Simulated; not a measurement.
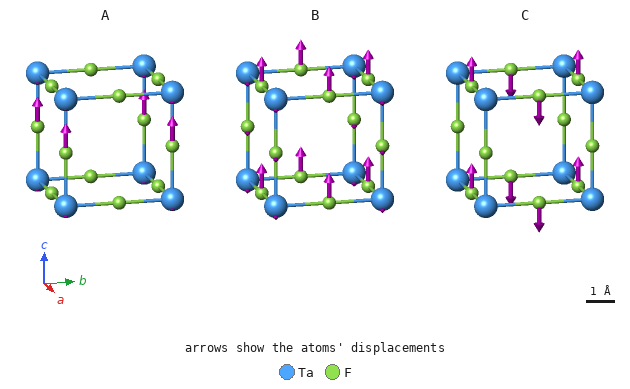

Modes of a crystal of TaF$_{3}$ at 0.98 times its rest volume, space group Pm-3m (No. 221), at the zone centre (one member of each degenerate set). The purple arrows are the displacements of the atoms (eigenvector over the root of the mass), of arbitrary overall length and sign. The picture is a ball-and-stick view of the cell of the calculation, seen slightly off an axis.

Computed with an electronic-structure code, DFT PBEsol, scalar-relativistic, plane waves, PAW.

The frequencies depend somewhat on the k-mesh and the smearing.

Question: Give the symmetry species and the selection rules of each.

Answer: A is T₁u, infrared-active by symmetry (570 cm⁻¹). B is T₁u, infrared-active by symmetry (255 cm⁻¹). C is T₂u, silent by symmetry (neither infrared- nor Raman-active) (223 cm⁻¹). The crystal has a centre of inversion, so no mode is both. In a metal the free carriers screen the infrared response.

Run time: the PBEsol phonon run behind this took 1.7 min (wall time) on one thread of Arm Neoverse V2, with a peak memory of 1.1 GiB. The host was shared with other jobs. The program was a development build.
